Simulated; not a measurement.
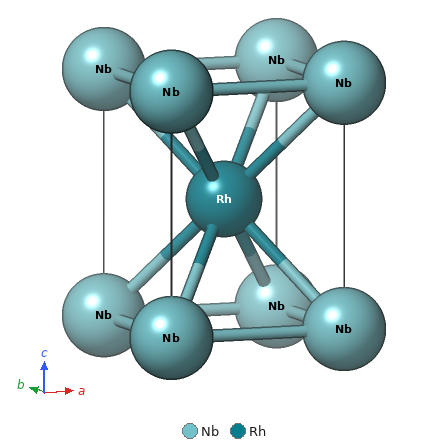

System: NbRh, space group P4/mmm (No. 123). The picture shows the conventional cell.

The cell holds 2 atoms.

Method: volume and cell lengths of one structure relaxed by several density functionals; plane waves with PAW datasets, Γ-centred k mesh. All runs: no spin polarisation.

- occupations: Gaussian
- smearing width: 0.1 eV

The space group named is that of the starting cell.

What does the calculation give for the volume by functional? The cases: PBE+D3(BJ); PBE; LDA.

LDA gives 15.015 Å³/atom, PBE+D3(BJ) 15.359 Å³/atom and PBE 15.876 Å³/atom.

```json
{"functional": "PBE+D3(BJ)", "volume (Å³/atom)": "15.359"}
{"functional": "PBE", "volume (Å³/atom)": "15.876"}
{"functional": "LDA", "volume (Å³/atom)": "15.015"}
```

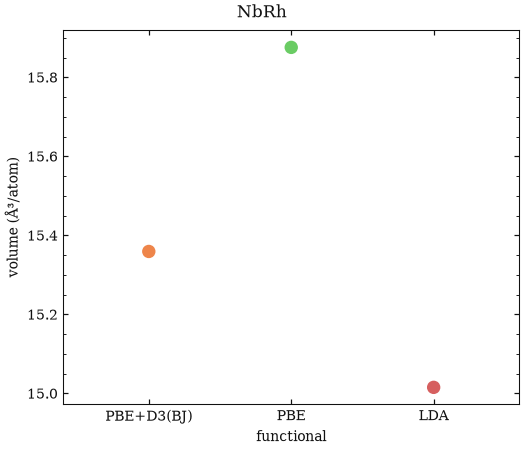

Time and hardware: 3 of the runs behind this (inputs of 2 atoms) took 38 to 47 s of wall time each, on one thread of Arm Neoverse V1 or Arm Neoverse V2. The hosts were shared, and the program was a development build.
